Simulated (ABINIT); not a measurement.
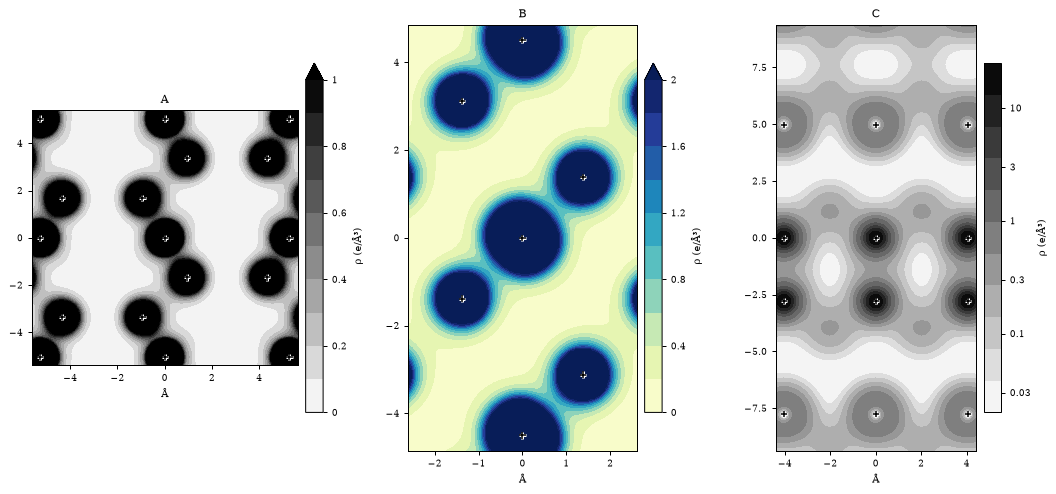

The valence electron density of 3 systems, each on a plane through atoms (crosses mark nuclei in the plane).

These are results of Kohn-Sham DFT of a periodic cell, PBE, JTH PAW PBE v2.0 in ABINIT 10.8.3, not measurements.

System 1: InSe, the (010) plane of the conventional cell. Space group P-6m2; a structure from a database of computed crystals, not necessarily the ambient phase.

System 2: NiO₂, the (110) plane of the conventional cell. Space group P6₃/mmc; a structure from a database of computed crystals, not necessarily the ambient phase; not relaxed (largest force 0.6 eV/Å); computed pressure about −9 GPa in this cell; spin-polarised.

```xyz
6
Lattice="2.9122 0.0000 0.0000 -1.4561 2.5220 0.0000 0.0000 0.0000 10.5553" Properties=species:S:1:pos:R:3 pbc="T T T"
Ni    0.0000    0.0000    5.2776
Ni    0.0000    0.0000    0.0000
O     0.0000    1.6813    6.2179
O     0.0000    1.6813    9.6150
O     1.4561    0.8407    4.3374
O     1.4561    0.8407    0.9403
```

System 3: IrO₂, the (001) plane of the conventional cell. Space group P4₂/mnm; computed pressure about 5 GPa in this cell.

```
Ir O
1.0
     4.50510    0.00000    0.00000
     0.00000    4.50510    0.00000
     0.00000    0.00000    3.15860
Ir O
2 4
Cartesian
  2.2525 2.2525 1.5793
  0.0000 0.0000 0.0000
  3.6388 0.8663 1.5793
  3.1189 3.1189 0.0000
  0.8663 3.6388 1.5793
  1.3862 1.3862 0.0000
```

Which map belongs to which system?

Answer. Panel A is system 2, NiO₂: the plane holds Ni and O. Ni–O (1.93 Å): ρ at the midpoint is about 0.7 e/Å³. Panel B is system 3, IrO₂: the plane holds Ir and O. Ir–O (1.96 Å): ρ at the midpoint is about 1 e/Å³. Panel C is system 1, InSe: the plane holds In and Se. In–In (2.79 Å): ρ is about 0.33 e/Å³ halfway.

Cost: 3 timed runs behind this (PBE single point; inputs of 6 to 8 atoms) needed 2.8 to 12 min of wall time each, on one thread of various AMD EPYC, Arm Neoverse and Intel Xeon processors. Launch command: `abinit run.abi > log 2>&1`. The hosts were shared with other jobs.
